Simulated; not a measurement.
Si₃₂B: single-point calculation (part 1 of 2)

The run: single-point calculation of Si₃₂B (defect cell, 33 atoms in the cell). Method and program: DFT PBE, scalar-relativistic, plane waves, PAW, spin-polarised.

The structure derives from a Materials Project entry. Figures and captions count atoms from 1; the log counts them from 0 in places.

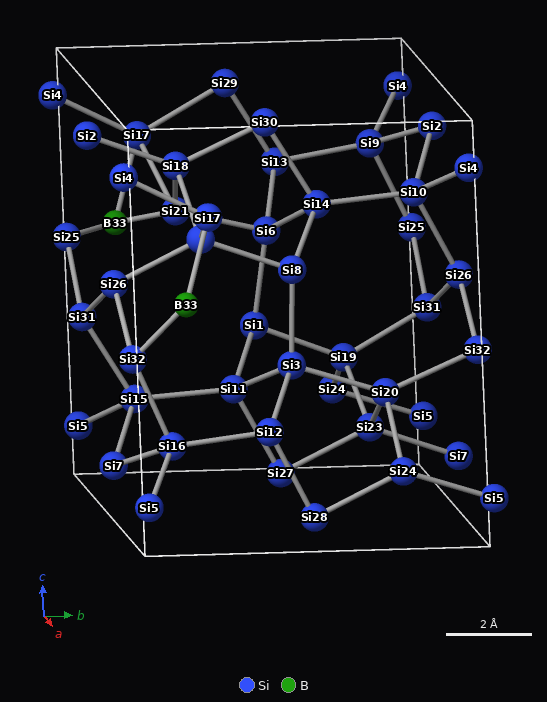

Fig. 1: The structure as given in the input (ball-and-stick view of the cell of the calculation, seen slightly off an axis; atoms are numbered from 1 in the order of the input). An atom can appear more than once, as a periodic image.

Input file
```yaml
crystal:
  lattice:
    - [-1.0e-06, -7.691861, 0.0]
    - [6.1674, 1.922965, 6.288814]
    - [-7.661131, 1.922965, 6.288814]
  atoms:
    - { symbol: Si, position: [0.2172929434, 0.4967430523, 0.3797208544] }
    - { symbol: Si, position: [0.4668669112, 0.9873155817, 0.8849415198] }
    - { symbol: Si, position: [0.7218589672, 0.5022502295, 0.3834658672] }
    - { symbol: Si, position: [0.9708234082, 0.9894788504, 0.8836743894] }
    - { symbol: Si, position: [0.0301636604, 0.0125657193, 0.1196108074] }
    - { symbol: Si, position: [0.2937061399, 0.5283567374, 0.6163159252] }
    - { symbol: Si, position: [0.5279428696, 0.0123005188, 0.1216938368] }
    - { symbol: Si, position: [0.7811203283, 0.5033100902, 0.6193571573] }
    - { symbol: Si, position: [0.1636065468, 0.8644180972, 0.7882051692] }
    - { symbol: Si, position: [0.6674841189, 0.8868915371, 0.7701206023] }
    - { symbol: Si, position: [0.4165769738, 0.3905526119, 0.2708878217] }
    - { symbol: Si, position: [0.912026315, 0.3932237778, 0.265820837] }
    - { symbol: Si, position: [0.0854770069, 0.6019738242, 0.7357775506] }
    - { symbol: Si, position: [0.5943087245, 0.6186204582, 0.7342075112] }
    - { symbol: Si, position: [0.3327635433, 0.1190095485, 0.2380136641] }
    - { symbol: Si, position: [0.8290326502, 0.125436817, 0.2222038956] }
    - { symbol: Si, position: [0.0048640648, 0.2222112834, 0.7910534578] }
    - { symbol: Si, position: [0.4975716818, 0.2337750243, 0.8141975053] }
    - { symbol: Si, position: [0.2678851986, 0.7419865457, 0.3090841709] }
    - { symbol: Si, position: [0.7859136641, 0.7573888719, 0.3266969396] }
    - { symbol: Si, position: [0.2531094792, 0.2757261703, 0.6598484959], spin: 0.2 }
    - { symbol: Si, position: [0.7184504638, 0.254247477, 0.6837679551] }
    - { symbol: Si, position: [0.5010064368, 0.7638734379, 0.1893967522] }
    - { symbol: Si, position: [0.9891196657, 0.7603080721, 0.1800307441] }
    - { symbol: Si, position: [0.1424286311, -0.0204860516, 0.5844771599], spin: 0.2 }
    - { symbol: Si, position: [0.6277302976, 0.0156399691, 0.566414983] }
    - { symbol: Si, position: [0.3998759563, 0.5206061982, 0.0677312172] }
    - { symbol: Si, position: [0.8959609147, 0.5157539631, 0.0598039499] }
    - { symbol: Si, position: [0.1053186918, 0.4632377099, 0.9276701059] }
    - { symbol: Si, position: [0.5996832686, 0.4773665879, 0.9304231749] }
    - { symbol: Si, position: [0.337424613, 0.9766308816, 0.434542309] }
    - { symbol: Si, position: [0.845794647, 1.0182471837, 0.4319712515], spin: 0.2 }
    - { symbol: B, position: [0.0166516447, 0.1461601688, 0.5900437149], spin: 0.2 }
magnetization:
  spin_polarized: true
basis:
  ecutwfc: 420
  fft_grid_basis: typed
kpoints:
  mp_grid: { grid: [2, 2, 1] }
hamiltonian:
  xc: pbe
  pseudopotentials: { kind: paw }
scf:
  occupations: { method: gaussian, width: 0.05 }
output:
  forces: true
  stress: false
  eigenvalues: true
  bader: true
  write_density: true
  volumetric_format: npy
  populations: true
```

Machine: 4 threads of AMD EPYC (Zen 5), 16 GiB of memory available, shared host.

Run as:
```bash
dft run input.yaml --threads 4 --pin off --max-ram 10240MiB --backend cpu --events-out ev --progress --plain --runs-dir out
```

The program's output
```
Engine: dft, x86_64-unknown-linux-gnu
Pseudopotentials: kind: paw
Pseudopotential: Si, paw, valence charge 4, recommended cutoff 420 eV (normal), Si.paw
Pseudopotential: B, paw, valence charge 3, recommended cutoff 420 eV (normal), B.paw
Functional definition: PBE
  parameter kappa = 0.804
  parameter beta = 0.06672455060314922
  exchange = pbe_x(kappa = kappa, mu = beta*pi^2/3)
  correlation = pbe_c(beta = beta)
Crystal: 33 atoms, lattice volume = 668.923 Å³
Basis set: ecut = 420 eV, 13067 PW (Γ), exchange–correlation on 108×128×144 points (8 copies of the dense FFT grid, shifted against one another)
Bands: 99, of which v1, the nominal top of the filled ones, is band 66 counted from 1 (65 counted from 0)
Symmetry: 1 space group operations
Space group: P1 (ITA 1), of the structure as read, at distance tolerance 8.7e-5 Å
Magnetic group: BNS 1.1 (UNI 1), of the structure as read, at distance tolerance 8.7e-5 Å
k-points: 4
Non-local potential: Si, projectors of the file, l = 0: 2, l = 1: 2, l = 2: 2
Non-local potential: B, projectors of the file, l = 0: 2, l = 1: 2, l = 2: 1
PAW form: soft (Blöchl's): semilocal exchange-correlation on the pseudo side does not see the compensation charge
PAW one-centre angular grid: Si, 110 points (default); XC on 64 Gauss nodes
PAW one-centre angular grid: B, 110 points (default); XC on 64 Gauss nodes
Initial density: superposition of atomic densities (chi_scale 0.1, normalization cell)
Starting moments: Σ|m| = 0.8 μB on 4 of 33 sites
Initial wavefunctions: pseudopotential atomic-orbital guess
Functional: x = pbe(κ = 0.804, μ = 0.2195149727645171), c = pbe(β = 0.06672455060314922)
SCF iter   1: F=—  HF=-20501.054181 eV  |F-HF|=—  |Δ(HF+E_count)|=         —  Δρ=2.47e-2 (↑2.39e-2 ↓2.47e-2)  dr2=2.19e1  dr2_m=1.85e-2  M=0.009 μB ∫|m|=0.195 μB  β_m=0.30  ethr=3.10e-3  ⟨swp⟩=6.6  Hψ=3849  notcnv=0  defer=50
preconditioner: auto → Resta (q_TF=auto, 2.079 Å⁻¹)  ε∞=5.2  [insulator: Δε(μ)=0.150 eV  Ē_g=7.995 eV  σ=0.050 eV  W_gap=0.97  n_scr=106 (ndim 8)  ℏωp=16.4 eV  f_vac=0.000  D(μ)=0.63/eV (n_scr^D=0)  ε∞_Penn≈5.2]
spin=Collinear: Resta preconditioning applied to the charge; magnetization (m = ρ↑ − ρ↓) channel mixes plain (no charge-response kernel on spin).
SCF iter   2: F=—  HF=-20498.137563 eV  |F-HF|=—  |Δ(HF+E_count)|=    2.92e0  Δρ=1.74e-2 (↑1.69e-2 ↓1.74e-2)  dr2=9.33e0  dr2_m=9.28e-3  M=0.043 μB ∫|m|=0.146 μB  β_m=0.30  ethr=3.10e-3  ⟨swp⟩=2.8  Hψ=1333  notcnv=0  defer=186
SCF iter   3: F=—  HF=-20496.156004 eV  |F-HF|=—  |Δ(HF+E_count)|=    1.98e0  Δρ=6.06e-3 (↑6.06e-3 ↓5.88e-3)  dr2=1.31e0  dr2_m=4.97e-3  M=0.023 μB ∫|m|=0.121 μB  β_m=0.30  ethr=3.10e-3  ⟨swp⟩=3.6  Hψ=1173  notcnv=0  defer=186
SCF iter   4: F=—  HF=-20495.936822 eV  |F-HF|=—  |Δ(HF+E_count)|=   2.19e-1  Δρ=1.58e-3 (↑1.48e-3 ↓1.58e-3)  dr2=1.06e-1  dr2_m=2.82e-3  M=0.010 μB ∫|m|=0.097 μB  β_m=0.30  ethr=1.00e-3  ⟨swp⟩=2.9  Hψ=1198  notcnv=0  defer=226
SCF iter   5: F=—  HF=-20495.948073 eV  |F-HF|=—  |Δ(HF+E_count)|=   1.13e-2  Δρ=1.18e-3 (↑1.16e-3 ↓1.18e-3)  dr2=4.40e-2  dr2_m=1.58e-3  M=0.008 μB ∫|m|=0.075 μB  β_m=0.30  ethr=8.07e-5  ⟨swp⟩=1.9  Hψ=693  notcnv=0  defer=226
SCF iter   6: F=—  HF=-20495.970496 eV  |F-HF|=—  |Δ(HF+E_count)|=   2.24e-2  Δρ=6.38e-4 (↑5.94e-4 ↓6.38e-4)  dr2=8.59e-3  dr2_m=8.86e-4  M=0.007 μB ∫|m|=0.058 μB  β_m=0.30  ethr=3.36e-5  ⟨swp⟩=2.0  Hψ=872  notcnv=0  defer=226
SCF iter   7: F=—  HF=-20495.979084 eV  |F-HF|=—  |Δ(HF+E_count)|=   8.59e-3  Δρ=3.73e-4 (↑3.73e-4 ↓3.41e-4)  dr2=1.41e-3  dr2_m=5.05e-4  M=0.005 μB ∫|m|=0.046 μB  β_m=0.30  ethr=6.56e-6  ⟨swp⟩=2.0  Hψ=890  notcnv=0  defer=226
Mixer restart at iter 7: flushing history
spin-set hold released at iteration 7 (site moments contracting): the magnetisation degrees of freedom join the quasi-Newton model from the next iteration; the mixer history was flushed
SCF iter   8: F=—  HF=-20495.979995 eV  |F-HF|=—  |Δ(HF+E_count)|=   9.11e-4  Δρ=2.78e-4 (↑2.78e-4 ↓2.67e-4)  dr2=7.88e-4  dr2_m=2.88e-4  M=0.004 μB ∫|m|=0.037 μB  β_m=0.65  ethr=1.08e-6  ⟨swp⟩=1.9  Hψ=655  notcnv=0  defer=226
SCF iter   9: F=—  HF=-20495.981672 eV  |F-HF|=—  |Δ(HF+E_count)|=   1.68e-3  Δρ=4.86e-5 (↑4.86e-5 ↓3.85e-5)  dr2=7.11e-5  dr2_m=4.56e-6  M=0.001 μB ∫|m|=0.008 μB  β_m=0.70  ethr=6.02e-7  ⟨swp⟩=2.0  Hψ=1094  notcnv=0  defer=226
SCF iter  10: F=—  HF=-20495.981712 eV  |F-HF|=—  |Δ(HF+E_count)|=   3.95e-5  Δρ=1.89e-5 (↑1.89e-5 ↓1.78e-5)  dr2=1.46e-5  dr2_m=5.88e-7  M=0.000 μB ∫|m|=0.003 μB  β_m=0.85  ethr=5.43e-8  ⟨swp⟩=2.0  Hψ=1303  notcnv=0  defer=226
SCF iter  11: F=—  HF=-20495.981734 eV  |F-HF|=—  |Δ(HF+E_count)|=   2.29e-5  Δρ=4.79e-6 (↑4.45e-6 ↓4.79e-6)  dr2=2.01e-6  dr2_m=3.30e-8  M=0.000 μB ∫|m|=0.000 μB  β_m=0.87  ethr=1.11e-8  ⟨swp⟩=2.0  Hψ=1094  notcnv=0  defer=226
SCF iter  12: F=—  HF=-20495.981735 eV  |F-HF|=—  |Δ(HF+E_count)|=   6.91e-7  Δρ=1.85e-6 (↑1.79e-6 ↓1.85e-6)  dr2=1.65e-7  dr2_m=1.19e-8  M=-0.000 μB ∫|m|=0.000 μB  β_m=0.90  ethr=1.54e-9  ⟨swp⟩=2.0  Hψ=949  notcnv=0  defer=226
SCF iter  13: F=—  HF=-20495.981735 eV  |F-HF|=—  |Δ(HF+E_count)|=   4.99e-8  Δρ=6.36e-7 (↑6.36e-7 ↓6.32e-7)  dr2=1.30e-8  dr2_m=1.57e-9  M=-0.000 μB ∫|m|=0.000 μB  β_m=0.94  ethr=7.63e-11  ⟨swp⟩=15.8  Hψ=5196  notcnv=0
SCF iter  14: F=—  HF=-20495.981735 eV  |F-HF|=—  |Δ(HF+E_count)|=   9.26e-9  Δρ=3.05e-7 (↑3.05e-7 ↓1.93e-7)  dr2=4.60e-9  dr2_m=2.03e-10  M=-0.000 μB ∫|m|=0.000 μB  β_m=0.95  ethr=9.89e-12  ⟨swp⟩=3.0  Hψ=1872  notcnv=0
SCF iter  15: F=-20495.981735 eV  HF=-20495.981735 eV  |F-HF|=3.97e-10  |Δ(HF+E_count)|=   1.16e-9  Δρ=1.32e-7 (↑8.08e-8 ↓1.32e-7)  dr2=8.73e-10  dr2_m=2.63e-11  M=-0.000 μB ∫|m|=0.000 μB  ethr=3.51e-12  ⟨swp⟩=3.0  Hψ=1451  notcnv=0
SCF 1 converged in 15 iterations: F = -20495.981735 eV  dr2 = 8.73e-10
  greatest PAW one-centre occupation: 0.655 electrons in one spin orbital (limit 2), on the Si atom at site 24 (counted from 0), in its partial waves of l = 0
```

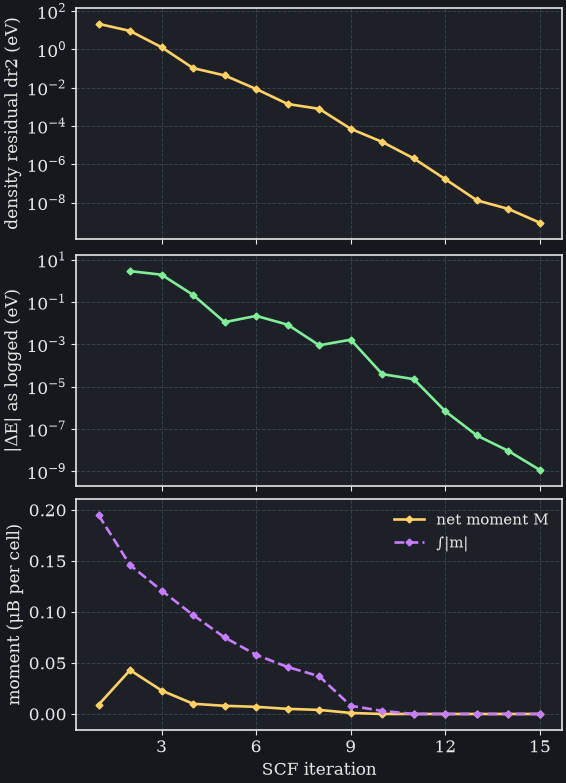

Fig. 2: Convergence of the self-consistent field: density residual dr2, size of the energy change and magnetic moment against the SCF iteration. The residual falls at every step. The net moment stays at 0.0 μB per cell, and ∫|m| falls to zero.

```
WARN: the starting moments were not kept: the SCF closed with an absolute magnetisation of 2.6e-5 μB, where they sum to 0.8 μB in size (4 sites). That is at most 0.1 of that sum. Measured as dr2_m measures the in/out step, that magnetisation stands 1.2e-11 eV from none, at or under the dr2_threshold of 1.0e-7 eV: it is no larger than a step whose dr2_m would equal this threshold. The system may hold no moment; this SCF shows only that its start led to no more than that. To try another start: raise the starting moments (crystal.atoms[].spin, magnetization.per_species, magnetization.initial_magnetization, or on a non-collinear deck that types none of these the spinor_matrix: blocks that start its atoms; where the total moment is fixed, keep their sum and leave initial_magnetization as it is; typed ones take the place of any that the run laid by itself, positive ones on a crystal's lanthanoids without a Hubbard term where scf.initial_density.shell_occupations: [] is typed) or, if the notice of its spin-set hold's release reads "site moments contracting" or "site moments show no strong build", lengthen the hold (scf.mixing.spin_hold: { on: { confirm: 4 } }). Each may lead to a state that holds a moment. A second SCF, from the converged charge density, with the starting moments and any scf.initial_density.shell_occupations laid on it anew, would have followed, and was not run: the deck does not ask for one (magnetization.retry_lost_moments is false, the default). To let it run, set magnetization.retry_lost_moments: true and run the deck again, where that key's refused combinations let it; where memory then withholds it, that run's warning says so.
SCF converged after 15 iterations
Magnetization: -0.0000 μB (65.5000 up, 65.5000 down)
Absolute magnetization: 0.0000 μB (∫|ρ↑−ρ↓|, with the PAW one-centre terms)
Spin contamination: 0.0000 ħ² per cell (⟨S²⟩ above its minimum at these occupations)
Per-site moments (μB) at R_I (Å): [(-6.79252155521623e-8, 0.9608836734103271), (-2.5015305773173882e-8, 0.9643235929121313), (5.6720040149740225e-8, 0.9641290743307407), (-1.158317151564968e-7, 0.9565378954532913), (2.8595917920150754e-8, 0.9610407683297089), (3.860207585950597e-7, 0.9510179008318395), (-9.79555293620908e-9, 0.9620951391578031), (5.857237355992602e-9, 0.9641290743307407), (3.6413084578068434e-7, 0.9587452327462284), (-1.0361915504651665e-8, 0.9728914750627518), (-2.1102478912778814e-10, 0.9803990934346439), (-2.2719064107994163e-8, 0.9737333734232134), (-1.7189376753732437e-7, 0.9587452327462284), (-7.98691304719432e-8, 0.9664389862712321), (7.924766729082727e-9, 0.9808467137550048), (2.681139638252781e-7, 0.9620951391578031), (5.424094799830903e-7, 0.8819658487753967), (4.9153805799315e-7, 0.9537953557309294), (-2.2596679187229282e-8, 0.9576321575817591), (5.588681536854761e-7, 0.9677608744568039), (-7.588461840928228e-7, 0.7937070656295764), (-3.821808805819202e-7, 0.9531483119308023), (1.6365556836609885e-7, 0.9594505133670774), (2.8384273279518578e-9, 0.9610938729513918), (-7.798683400378365e-8, 0.807257958412957), (3.5241896991176225e-7, 0.9531483119308023), (-3.943311655789998e-8, 0.9634837702787515), (-1.0477946312976767e-8, 0.9682352965095807), (-7.731219039880369e-8, 0.9694564182788731), (-5.9447631854851394e-8, 0.9634837702787515), (1.7141911592189335e-7, 0.9562545336640643), (-3.2673234485545907e-7, 0.8246833342366748), (-1.8151692053594592e-6, 0.7937070656295764)]
Free energy (F): -20495.981735 eV
Harris-Foulkes:  -20495.981735 eV  (|F-HF|=3.97e-10)
Internal energy: -20495.980357 eV  (E = F + TS)
E sigma→0 (E₀):  -20495.981046 eV
Entropy (-TS):   -0.001378 eV (-0.042 meV/atom)
Fermi energy:    6.327854 eV
```

Cost: the run behind this (33 atoms in its input) needed 80 s (wall time) on 4 threads of AMD EPYC 9R45 (Zen 5). The machine was shared, so the time is rough. The program was a development build.
